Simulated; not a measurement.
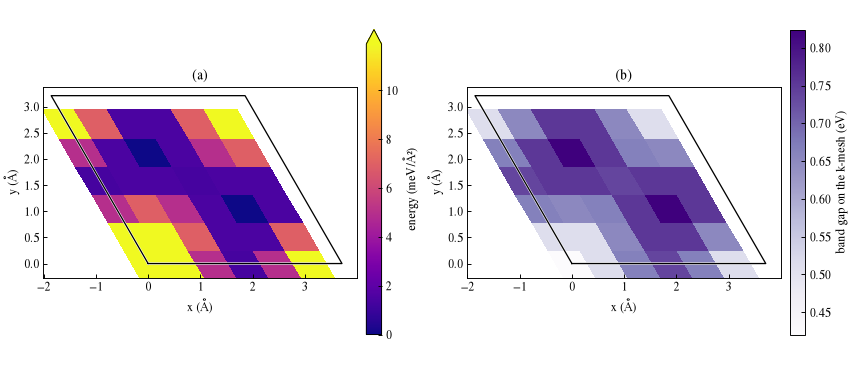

A bilayer of two PtSe₂ sheets (1T type), the upper one turned by 180 degrees about the normal (6 atoms in the cell). The upper layer of a bilayer is slid over the lower one; relaxed at each slide: nothing; the origin of the map has Se4 above Se3; the distance between the facing planes is held at 3.11 Å. Places are given modulo a cell vector. The map is drawn in real space over the plane of the slide. Grid: 6 × 6 points; 7 points were computed and 29 follow by symmetry. Energies: meV/Å², counted from the lowest grid point. At a held distance the lowest stacking need not be the one that binds best once the distance relaxes. All numbers below come from DFT PBE+D3(BJ), scalar-relativistic, plane waves, PAW. Settings: cutoff 420 eV, k-mesh 9×9×1, gaussian smearing 0.05 eV, no spin polarisation.

Panel (a) is the energy; panel (b) is the computed band gap on the k-mesh, in eV.

Drawn: one coloured cell a grid point, the outline of one cell of the plane, one colour for all values above the top of the scale.

How does the band gap on the k-mesh vary over the map, and what is it at the lowest grid point?

It runs from 0.42 eV at (0/6, 0/6) of the cell vectors to 0.82 eV at (2/6, 4/6) of the cell vectors. At the lowest grid point, (2/6, 4/6) of the cell vectors, it is 0.82 eV.

| second ↓, first → | 0/6 | 1/6 | 2/6 | 3/6 | 4/6 | 5/6 |
| --- | --- | --- | --- | --- | --- | --- |
| 5/6 | 0.51 | 0.65 | 0.75 | 0.75 | 0.65 | 0.51 |
| 4/6 | 0.67 | 0.75 | 0.82 | 0.75 | 0.67 | 0.65 |
| 3/6 | 0.74 | 0.75 | 0.75 | 0.74 | 0.75 | 0.75 |
| 2/6 | 0.67 | 0.65 | 0.67 | 0.75 | 0.82 | 0.75 |
| 1/6 | 0.51 | 0.51 | 0.65 | 0.75 | 0.75 | 0.65 |
| 0/6 | 0.42 | 0.51 | 0.67 | 0.74 | 0.67 | 0.51 |

PAW datasets: the set soft_1.

Time and hardware: a run of the calculation behind this (6 atoms in its input) needed 3.2 min (wall time) on 2 threads of AMD EPYC 7R43 (Zen 3). Launch command: `dft run input.yaml --threads 2 --pin off --max-ram 6144MiB --backend cpu --events-out ev --progress --plain --runs-dir out`. The host was shared with other jobs. The program was a development build.
